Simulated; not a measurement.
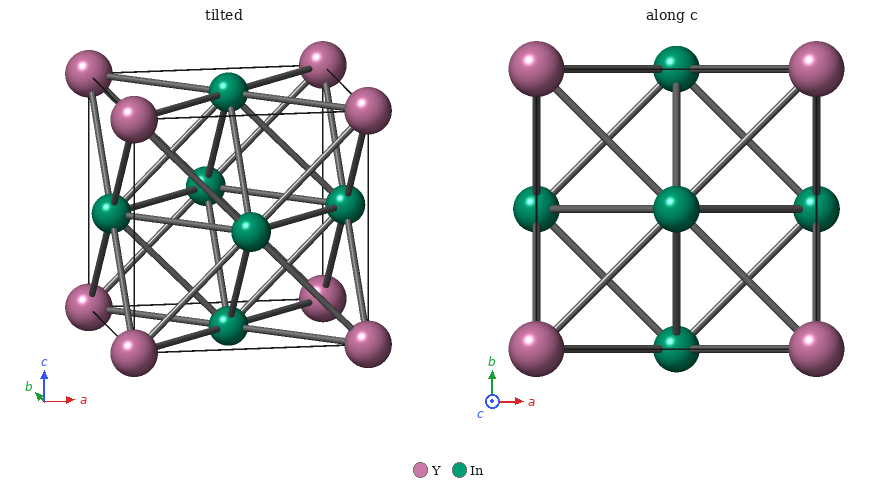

The figure gives a ball-and-stick picture of the atoms, viewed slightly off an axis and along the c axis. The lines enclose the conventional unit cell; boundary atoms appear with their images. Cell: a = 4.65 Å, b = 4.65 Å, c = 4.65 Å, α = 90.00°, β = 90.00°, γ = 90.00°.

The structure was taken from a structure as deposited in the Crystallography Open Database. Earlier steps of the study may have refined or changed the cell and positions. It was run through an electronic-structure code as a DFT input.

Q: What is this?

A: The structure is one of YIn3. Space group: Pm-3m (No. 221). Lattice: primitive cubic. Type of structure: Cu₃Au (L1₂) type. With Z = 1, the cell contains 1 Y, 3 In. The neighbours of Y are twelve In in a cuboctahedral arrangement at about 3.3 Å. Each In atom has eight In and four Y in a cuboctahedral arrangement (about 3.3 Å to In, 3.3 Å to Y) around it. The bonds build a three-dimensional framework.

Theory: DFT PBE, scalar-relativistic, plane waves, PAW. Numerical settings: plane-wave cutoff 420 eV, a 10×10×10 grid in reciprocal space, Gaussian smearing of 0.1 eV, no spin polarisation.

Q: What is the band gap, if any?

A: No gap: in this calculation bands cross the Fermi level.

Q: List the Bader charges.

A: Y +1.35 e; In -0.45 e.

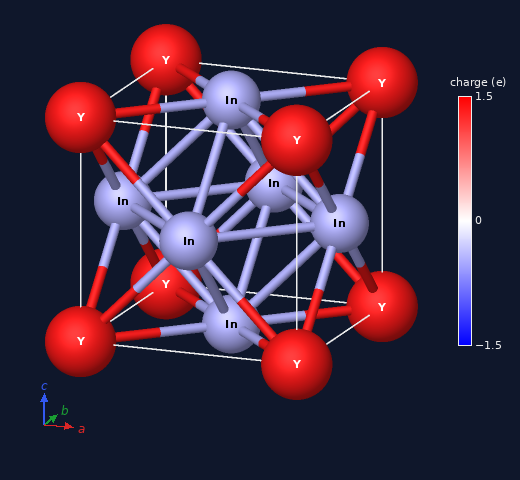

The atoms coloured by those charges. The run's cell of 4 atoms is drawn.

Q: Can this geometry be taken as optimised?

A: Yes. All forces vanish to within 0.01 eV/Å. The pressure is 0.0 GPa, close to zero.

A run of the PBE single point behind this (4 atoms in its input) took 35 s on one thread of Intel Xeon Platinum 8488C (Sapphire Rapids). Command: `dft run input.yaml --threads 1 --pin off --max-ram 2560MiB --backend cpu --events-out ev --progress --plain --runs-dir out`. The host was shared, so the time is rough. The program was a development build.
